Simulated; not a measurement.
**Run report: Cs2AgBiBr6, band-structure calculation**

System: Cs2AgBiBr6 (10 atoms in the cell).
Method: DFT PBEsol, scalar-relativistic, plane waves, PAW, no spin polarisation.

The structure derives from an entry of the Crystallography Open Database.

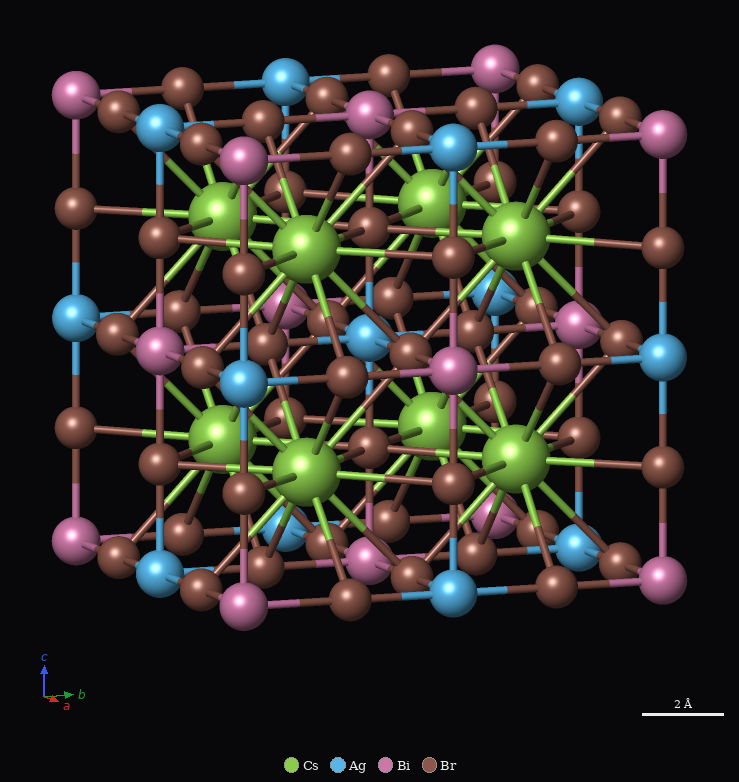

Fig. 1: The input geometry (ball-and-stick view of the cell 4 times as large as that of the calculation, set on its symmetry axes, seen slightly off an axis). An atom can appear more than once, as a periodic image.

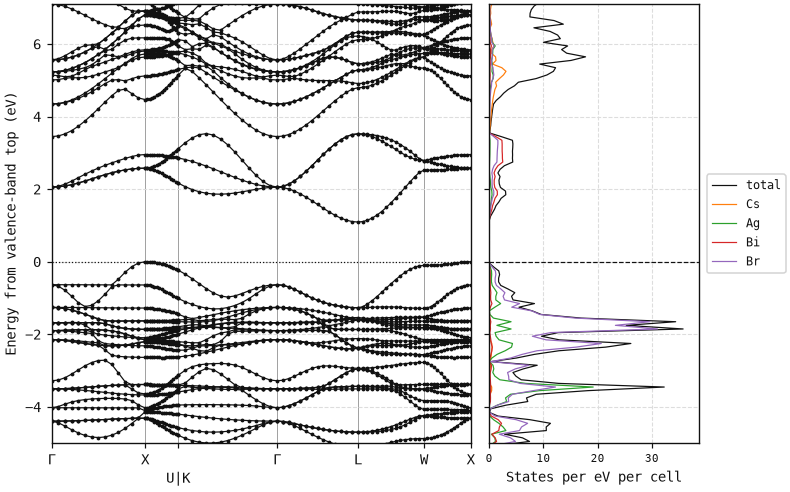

Fig. 2: Band structure along Γ–X–U|K–Γ–L–W–X and density of states (projected on Löwdin-orthogonalised atomic shells), with energies from the valence-band top. There is a gap of 1.09 eV on this path, indirect, from X to L.

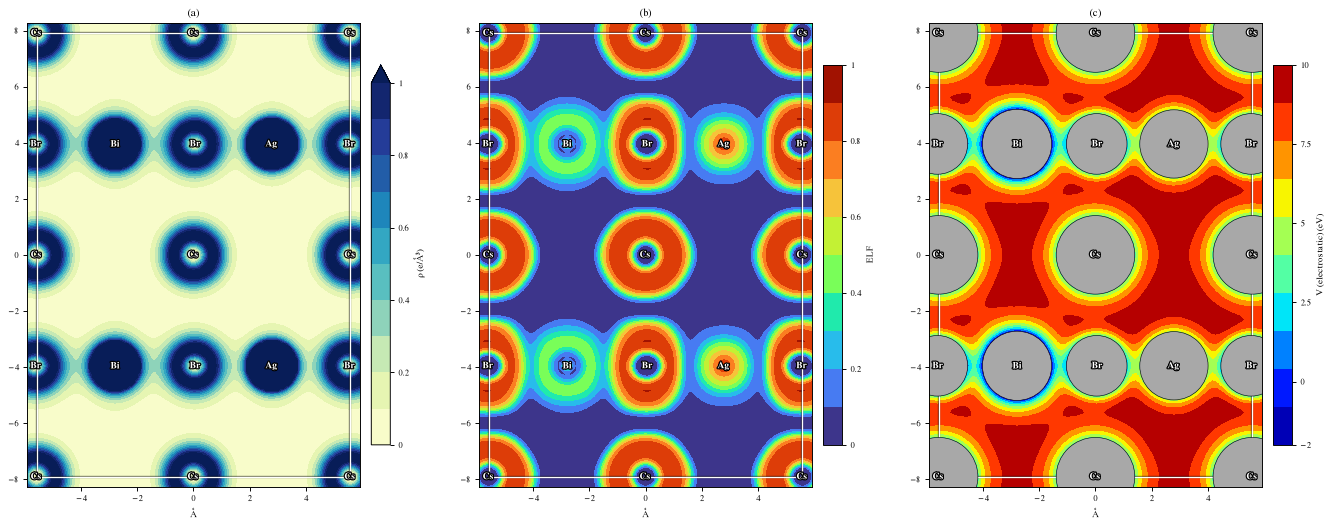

Fig. 3: (a) valence electron density; (b) ELF; (c) electrostatic potential energy of an electron on the (011) plane of the conventional cell. Grey discs, where drawn, cover atomic cores. Ag–Br (2.75 Å): the density is about 0.28 e/Å³ at the midpoint; the ELF peaks at about 0.85 in the valence shell of Br, 0.9 Å from its nucleus, and drops to about 0.15 between the two atoms, which marks ionic bonding with no shared pair. Bi–Br (2.84 Å): the density is about 0.31 e/Å³ at the midpoint; the ELF peaks at about 0.85 in the valence shell of Br, 0.9 Å from its nucleus, and drops to about 0.30 between the two atoms. Cs–Br (3.96 Å): ρ at the midpoint is about 0.04 e/Å³; the ELF is about 0 at the midpoint (ionic bonding with no shared pair). Away from the nuclei the density in this plane falls to 0.006 e/Å³ at its lowest. The strong features right at Cs, Ag and Bi lie inside the PAW spheres (semicore, d or f shells) and say nothing about bonding. Outside the cores the potential energy rises away from the atoms and is highest about 2.1 Å from the nearest atoms; outside the discs it spans about 11 eV, and its zero is arbitrary. The fields are those of the smooth PAW valence density.

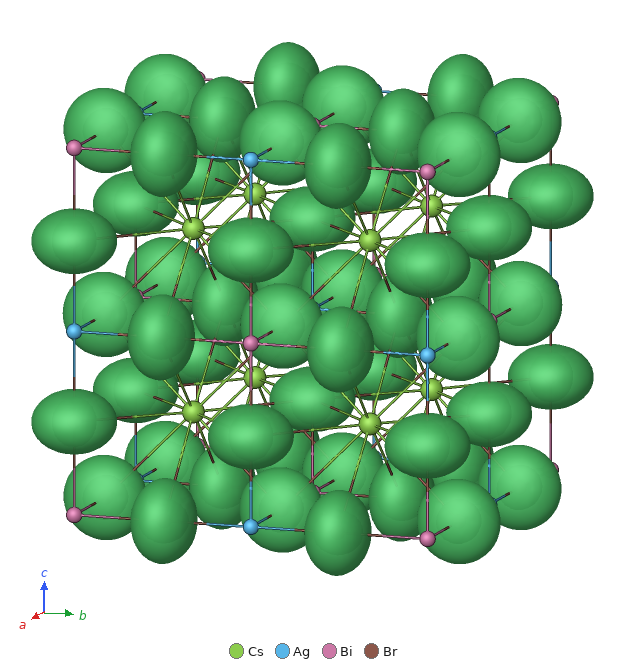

Fig. 4: Isosurface of the ELF at 0.8 (green), seen slightly off an axis. Core shells and regions of very low density are left out. Sticks mark near contacts. The outline is the cell set on symmetry axes. Profiles from the grid: Ag–Br (2.75 Å): the ELF peaks at about 0.85 in the valence shell of Br, 0.9 Å from its nucleus, and drops to about 0.15 between the two atoms (a largely ionic contact). Bi–Br (2.84 Å): the ELF peaks at about 0.85 in the valence shell of Br, 0.9 Å from its nucleus, and drops to about 0.30 between the two atoms.

These pictures come from the run below.

### The input
```yaml
crystal:
  lattice:
    - [0.0, 5.5936878419, 5.5936878419]
    - [5.5936878419, 0.0, 5.5936878419]
    - [5.5936878419, 5.5936878419, 0.0]
  atoms:
    - { symbol: Cs, position: [0.25, 0.25, 0.25] }
    - { symbol: Cs, position: [0.75, 0.75, 0.75] }
    - { symbol: Ag, position: [0.5, 0.5, 0.5] }
    - { symbol: Bi, position: [0.0, 0.0, 0.0] }
    - { symbol: Br, position: [0.2539143094, 0.7460856906, 0.2539143094] }
    - { symbol: Br, position: [0.2539143094, 0.7460856906, 0.7460856906] }
    - { symbol: Br, position: [0.7460856906, 0.2539143094, 0.7460856906] }
    - { symbol: Br, position: [0.7460856906, 0.2539143094, 0.2539143094] }
    - { symbol: Br, position: [0.2539143094, 0.2539143094, 0.7460856906] }
    - { symbol: Br, position: [0.7460856906, 0.7460856906, 0.2539143094] }
basis:
  ecutwfc: 420
kpoints:
  mp_grid: { grid: [4, 4, 4] }
  band_path:
    path:
      - [[0.0, 0.0, 0.0], [0.5, 0.0, 0.5], [0.625, 0.25, 0.625]]
      - [[0.375, 0.375, 0.75], [0.0, 0.0, 0.0], [0.5, 0.5, 0.5], [0.5, 0.25, 0.75], [0.5, 0.0, 0.5]]
    npoints: 14
hamiltonian:
  xc: pbesol
scf:
  occupations: { method: gaussian, width: 0.02 }
  n_extra_bands: 25
output:
  forces: true
  stress: true
  eigenvalues: true
  populations: true
  dos: { projected: true, de: 0.02, nscf_kmesh: { grid: [6, 6, 6] } }
  bader: true
  write_density: true
  write_potential: true
  elf: true
  volumetric_format: npy
```

Launch command:
```bash
dft run input.yaml --threads 2 --pin off --max-ram 5120MiB --backend cpu --events-out ev --progress --plain --runs-dir out
```

### The program's output
```
scf.n_extra_bands = 25 over 47 filled bands (N_el = 94.0): the run solves 72 bands
Engine: dft, x86_64-unknown-linux-gnu
Pseudopotentials: kind: paw
Pseudopotential: Cs, paw, valence charge 9, recommended cutoff 420 eV (normal), Cs.paw
Pseudopotential: Ag, paw, valence charge 19, recommended cutoff 420 eV (normal), Ag.paw
Pseudopotential: Bi, paw, valence charge 15, recommended cutoff 420 eV (normal), Bi.paw
Pseudopotential: Br, paw, valence charge 7, recommended cutoff 420 eV (normal), Br.paw
Functional definition: PBEsol
  exchange = pbesol_x
  correlation = pbesol_c
Crystal: 10 atoms, lattice volume = 350.046 Å³
Basis set: ecut = 420 eV, 6855 PW (Γ), exchange–correlation on 108×108×108 points (8 copies of the dense FFT grid, shifted against one another)
Bands: 72, of which v1, the nominal top of the filled ones, is band 47 counted from 1 (46 counted from 0)
Symmetry: 48 space group operations
Space group: Fm-3m (ITA 225), of the structure as read, at distance tolerance 7.0e-5 Å
k-points: 8 of 64
Non-local potential: Cs, projectors of the file, l = 0: 3, l = 1: 2, l = 2: 2, l = 3: 2
Non-local potential: Ag, projectors of the file, l = 0: 3, l = 1: 2, l = 2: 2, l = 3: 1
Non-local potential: Bi, projectors of the file, l = 0: 2, l = 1: 2, l = 2: 2, l = 3: 2
Non-local potential: Br, projectors of the file, l = 0: 2, l = 1: 2, l = 2: 2
PAW form: soft (Blöchl's): semilocal exchange-correlation on the pseudo side does not see the compensation charge
PAW frozen core: Cs, regenerated for the run's functional, and the local potential with it (the file was generated under x = pbe(κ = 0.804, μ = 0.2195149727645171), c = pbe(β = 0.06672455060314922))
PAW frozen core: Ag, regenerated for the run's functional, and the local potential with it (the file was generated under x = pbe(κ = 0.804, μ = 0.2195149727645171), c = pbe(β = 0.06672455060314922))
PAW frozen core: Bi, regenerated for the run's functional, and the local potential with it (the file was generated under x = pbe(κ = 0.804, μ = 0.2195149727645171), c = pbe(β = 0.06672455060314922))
PAW frozen core: Br, regenerated for the run's functional, and the local potential with it (the file was generated under x = pbe(κ = 0.804, μ = 0.2195149727645171), c = pbe(β = 0.06672455060314922))
PAW one-centre angular grid: Cs, 194 points (default); XC on 64 Gauss nodes
PAW one-centre angular grid: Ag, 590 points (default); XC on 64 Gauss nodes
PAW one-centre angular grid: Bi, 590 points (default); XC on 64 Gauss nodes
PAW one-centre angular grid: Br, 110 points (default); XC on 64 Gauss nodes
Initial density: superposition of atomic densities (neutral atoms: chi_scale 0, normalization atom), corrected by the library's trained network
Initial wavefunctions: pseudopotential atomic-orbital guess
Functional: x = pbesol(κ = 0.804, μ = 0.12345679012345678), c = pbesol(β = 0.046)
SCF iter   1: F=—  HF=-47365.920090 eV  |F-HF|=—  |Δ(HF+E_count)|=         —  Δρ=3.32e-3  dr2=5.01e-2  ethr=1.77e-3  ⟨swp⟩=8.0  Hψ=2970  notcnv=0  defer=61
preconditioner: auto → Resta (q_TF=auto, 2.191 Å⁻¹)  ε∞=3.0  [insulator: Δε(μ)=1.014 eV  Ē_g=11.817 eV  σ=0.020 eV  W_gap=1.00  n_scr=58 (ndim 8)  ℏωp=16.8 eV  f_vac=0.038  D(μ)=0.00/eV (n_scr^D=0)  ε∞_Penn≈3.0]
SCF iter   2: F=—  HF=-47365.910258 eV  |F-HF|=—  |Δ(HF+E_count)|=   9.83e-3  Δρ=1.21e-3  dr2=6.29e-3  ethr=5.33e-5  ⟨swp⟩=2.9  Hψ=1107  notcnv=0  defer=150
SCF iter   3: F=—  HF=-47365.909582 eV  |F-HF|=—  |Δ(HF+E_count)|=   6.75e-4  Δρ=6.07e-4  dr2=1.33e-3  ethr=6.69e-6  ⟨swp⟩=2.0  Hψ=610  notcnv=0  defer=152
SCF iter   4: F=—  HF=-47365.909753 eV  |F-HF|=—  |Δ(HF+E_count)|=   1.71e-4  Δρ=1.58e-4  dr2=7.05e-5  ethr=1.41e-6  ⟨swp⟩=2.0  Hψ=601  notcnv=0  defer=152
SCF iter   5: F=—  HF=-47365.909697 eV  |F-HF|=—  |Δ(HF+E_count)|=   5.63e-5  Δρ=3.35e-5  dr2=5.09e-6  ethr=7.50e-8  ⟨swp⟩=2.0  Hψ=789  notcnv=0  defer=152
SCF iter   6: F=—  HF=-47365.909701 eV  |F-HF|=—  |Δ(HF+E_count)|=   4.06e-6  Δρ=9.68e-6  dr2=5.21e-7  ethr=5.41e-9  ⟨swp⟩=2.0  Hψ=789  notcnv=0  defer=152
SCF iter   7: F=-47365.909701 eV  HF=-47365.909701 eV  |F-HF|=9.47e-9  |Δ(HF+E_count)|=   5.45e-7  Δρ=2.38e-6  dr2=4.37e-8  ethr=1.06e-10  ⟨swp⟩=20.4  Hψ=5415  notcnv=0
SCF 1 converged in 7 iterations: F = -47365.909701 eV  dr2 = 4.37e-8
  greatest PAW one-centre occupation: 1.001 electrons in one spin orbital (limit 2), on the Ag atom at site 2 (counted from 0), in its partial waves of l = 0
NSCF: frozen V_eff on 86 k-points
NSCF: frozen V_eff on 16 k-points
SCF converged after 7 iterations
Free energy (F): -47365.909701 eV
Harris-Foulkes:  -47365.909701 eV  (|F-HF|=9.47e-9)
Internal energy: -47365.909701 eV  (E = F + TS)
E sigma→0 (E₀):  -47365.909701 eV
Fermi energy:    5.031125 eV
--- Per-component energies (eV) ---
  E_band       = -799.729038
  E_kinetic    = 1914.297648
  E_local      = -8303.443974  (includes V_loc(G=0)·N_el)
  E_nonlocal   = 1136.278192
  E_hartree    = 3261.318040
  E_xc         = -2248.572881
  E_vxc        = -1253.660651  (∫ρ·V_xc dr)
  E_paw        = -37530.616883  (= ΣΔE_a)
  E_vpaw       = -815.837041  (= ΣTr[D̂ρ^β])
  E_aug_tail   = -0.000160  (compensation charges beyond the density's cutoff)
  E_ewald      = -5596.424117
  E_core_change = 1.254433  (= ΣΔE_core)
  E_smearing   = -0.000000  (= −TS)
  E_closure    = -0.000000  (closes the sum)
  Σ components = -47365.909701   (vs F -47365.909701, Δ=0.00e0)
--- Forces (eV/Å), atoms counted from 1 ---
  atom   1  Cs    -0.00000000     0.00000000     0.00000000
  atom   2  Cs     0.00000000     0.00000000     0.00000000
  atom   3  Ag     0.00000000    -0.00000000     0.00000000
  atom   4  Bi    -0.00000000     0.00000000    -0.00000000
  atom   5  Br     0.00000000     0.00034039     0.00000000
  atom   6  Br    -0.00034039    -0.00000000     0.00000000
  atom   7  Br    -0.00000000    -0.00034039    -0.00000000
  atom   8  Br     0.00034039    -0.00000000    -0.00000000
  atom   9  Br     0.00000000    -0.00000000     0.00034039
  atom  10  Br     0.00000000    -0.00000000    -0.00034039
  max |Σ_I F_I| component: 5.89e-17 eV/Å
--- Stress (GPa, compression-positive) ---
        0.002864      -0.000000      -0.000000
       -0.000000       0.002864       0.000000
       -0.000000      -0.000000       0.002864
  P = ⅓ Tr σ = 0.0029 GPa (0.029 kbar)
--- Band table (eV; the first three rows and the last of 8) ---
  k-point 0: bands = ["-85.9059", "-49.4515", "-49.4515", "-49.4515", "-18.6235", "-18.6235", "-18.5832", "-18.5832", "-18.5832", "-16.2983", "-16.2912", "-10.4363", "-9.7980", "-9.7980", "-9.7980", "-9.5940", "-9.5940", "-6.0829", "-3.1947", "-3.1947", "-3.1947", "-3.1229", "-3.1229", "-3.1229", "0.0906", "0.0906", "0.0906", "0.4598", "0.4598", "0.9812", "0.9812", "0.9812", "1.2017", "2.3376", "2.3376", "2.3376", "2.5853", "2.5853", "2.5853", "2.8010", "2.8010", "2.8010", "3.2254", "3.2254", "3.2254", "3.8509", "3.8509", "6.5401", "6.5401", "6.5401", "7.9325", "8.8294", "8.8294", "9.4918", "9.6260", "9.7152", "9.7152", "9.7152", "10.0447", "10.0447", "10.0447", "11.5863", "11.5863", "12.8317", "12.8317", "12.8317", "13.4273", "13.4273", "13.4273", "13.5873", "13.5873", "13.5873"]
  k-point 1: bands = ["-85.9059", "-49.4515", "-49.4515", "-49.4515", "-18.6235", "-18.6235", "-18.5832", "-18.5832", "-18.5832", "-16.2971", "-16.2920", "-10.3830", "-9.8838", "-9.7784", "-9.7784", "-9.6167", "-9.6167", "-6.0142", "-3.1722", "-3.1722", "-3.1424", "-3.1204", "-3.1204", "-3.0927", "-0.3499", "-0.1110", "-0.1110", "0.9050", "0.9050", "0.9695", "1.0219", "1.0219", "1.5880", "2.1991", "2.1991", "2.2474", "2.5906", "2.5906", "2.6691", "2.8143", "2.8143", "2.8146", "2.9139", "2.9139", "3.1202", "3.4216", "3.4216", "6.0628", "7.2828", "7.2828", "8.5060", "9.1886", "9.1886", "9.4778", "9.9262", "10.0279", "10.0279", "10.0969", "10.2588", "10.2588", "10.7191", "11.3702", "11.3702", "12.1289", "12.7916", "12.7916", "12.9044", "13.0330", "13.0330", "13.2378", "13.2378", "13.6927"]
  k-point 2: bands = ["-85.9059", "-49.4515", "-49.4515", "-49.4515", "-18.6235", "-18.6235", "-18.5832", "-18.5832", "-18.5832", "-16.2943", "-16.2943", "-10.3043", "-9.9940", "-9.7508", "-9.7508", "-9.6475", "-9.6475", "-5.9448", "-3.1357", "-3.1357", "-3.1320", "-3.1320", "-3.0756", "-3.0753", "-0.6402", "-0.2125", "-0.2125", "0.9801", "1.0495", "1.0495", "1.5316", "1.5316", "1.5484", "2.1000", "2.1000", "2.1066", "2.1066", "2.3665", "2.6169", "2.6169", "2.8780", "2.8902", "2.8960", "2.8960", "2.9468", "3.2163", "3.2163", "5.5786", "8.0077", "8.0077", "9.2802", "9.3952", "9.7682", "9.7682", "9.9398", "9.9398", "10.6024", "10.7009", "10.8101", "10.8101", "11.1440", "11.1440", "11.3668", "11.5807", "12.0271", "12.3858", "12.3858", "12.4857", "12.8128", "12.8128", "13.3283", "13.3283"]
  k-point 7: bands = ["-85.9059", "-49.4515", "-49.4515", "-49.4515", "-18.6235", "-18.6235", "-18.5832", "-18.5832", "-18.5832", "-16.2942", "-16.2942", "-10.2816", "-9.9254", "-9.8050", "-9.8050", "-9.6730", "-9.6270", "-5.9298", "-3.1118", "-3.1118", "-3.1072", "-3.1071", "-3.0805", "-3.0797", "-0.3874", "0.2449", "0.2449", "0.4124", "0.6559", "0.9756", "0.9756", "1.1021", "1.7095", "1.9235", "1.9235", "2.1234", "2.2920", "2.2920", "2.3385", "2.6668", "2.6668", "2.7409", "2.8464", "2.9570", "2.9570", "3.1964", "4.3827", "7.0076", "7.2704", "7.2704", "9.8187", "10.1270", "10.1270", "10.2235", "10.3730", "10.3758", "10.3758", "10.7250", "10.7477", "11.1485", "11.1485", "11.2263", "11.4122", "11.5043", "11.5043", "11.6739", "11.6739", "11.8976", "12.0695", "12.7073", "13.0547", "13.0547"]
--- Löwdin populations: 10 sites ---
  site symbol       q [e]
     0     Cs      8.2862
     1     Cs      8.2862
     2     Ag     18.4356
     3     Bi     14.1614
     4     Br      7.4110
     5     Br      7.4110
     6     Br      7.4110
     7     Br      7.4110
     8     Br      7.4110
     9     Br      7.4110
  spilling = 0.003879 (of n_electrons = 94.000000)
--- Bader charges: 10 sites ---
  site symbol  charge [e]  shift [e]
     0     Cs      0.8564     0.0000
     1     Cs      0.8564     0.0000
     2     Ag      0.4732     0.0005
     3     Bi      1.3368     0.0000
     4     Br     -0.5871     0.0001
     5     Br     -0.5871     0.0001
     6     Br     -0.5871     0.0001
     7     Br     -0.5872     0.0001
     8     Br     -0.5871     0.0001
     9     Br     -0.5871     0.0001
  estimated error of the sums over rays = 7.1e-4 e
```

### File bader_charges.tsv
```
# site	symbol	x_ang	y_ang	z_ang	partial_charge_e	electrons	volume_ang3	relative_density_drop	shared_charge_e	partial_wave_shift_e
# quadrature_error_electrons = 7.1e-4
0	Cs	2.7968	2.7968	2.7968	0.85643	54.14357	40.69	-	0.85643	0.00000
1	Cs	8.3905	8.3905	8.3905	0.85643	54.14357	40.70	-	0.85643	0.00000
2	Ag	5.5937	5.5937	5.5937	0.47321	46.52679	18.85	-	0.47321	0.00047
3	Bi	0.0000	0.0000	0.0000	1.33681	81.66319	22.18	-	1.33681	0.00000
4	Br	5.5937	2.8406	5.5937	-0.58715	35.58715	37.90	-	-0.58715	0.00008
5	Br	8.3467	5.5937	5.5937	-0.58715	35.58715	37.90	-	-0.58715	0.00008
6	Br	5.5937	8.3467	5.5937	-0.58715	35.58715	37.90	-	-0.58715	0.00008
7	Br	2.8406	5.5937	5.5937	-0.58715	35.58715	37.90	-	-0.58715	0.00008
8	Br	5.5937	5.5937	2.8406	-0.58715	35.58715	37.90	-	-0.58715	0.00008
9	Br	5.5937	5.5937	8.3467	-0.58715	35.58715	37.90	-	-0.58715	0.00008
```

### File populations.tsv
```
# site	symbol	l	j	q
# orbitals = lowdin
# n_electrons = 94.000000
# spilling = 0.003879
0	Cs	0_5S	-	1.995447
0	Cs	0_6S	-	0.300479
0	Cs	1_5P	-	5.990257
1	Cs	0_5S	-	1.995447
1	Cs	0_6S	-	0.300479
1	Cs	1_5P	-	5.990257
2	Ag	0_4S	-	1.995935
2	Ag	0_5S	-	0.564335
2	Ag	1_4P	-	5.997856
2	Ag	2_4D	-	9.877425
3	Bi	0_6S	-	1.966518
3	Bi	1_6P	-	2.195970
3	Bi	2_5D	-	9.998922
4	Br	0_4S	-	1.905414
4	Br	1_4P	-	5.505593
5	Br	0_4S	-	1.905414
5	Br	1_4P	-	5.505593
6	Br	0_4S	-	1.905414
6	Br	1_4P	-	5.505593
7	Br	0_4S	-	1.905414
7	Br	1_4P	-	5.505593
8	Br	0_4S	-	1.905414
8	Br	1_4P	-	5.505593
9	Br	0_4S	-	1.905414
9	Br	1_4P	-	5.505593
```

### Summary

| quantity | value |
| --- | --- |
| outcome | converged |
| space group (tolerance 0.01 Å) | Fm-3m (225) |
| electrons treated | 94 |
| free energy | −47365.9097 eV |
| Fermi energy | 5.031 eV |
| gap on the k-point mesh | 1.09 eV |
| gap on the band path | 1.09 eV |
| pressure | 0.00 GPa |
| largest force (length of the vector) | under 0.001 eV/Å |
| hardware | 2 threads of Intel Xeon @ 2.50GHz (Skylake/Cascade Lake), 32 GiB of memory available, shared host |
| wall time | 85 s (CPU time 2.8 min) |
| peak memory | 1.4 GiB |

Spin–orbit coupling is left out, which matters for Bi.
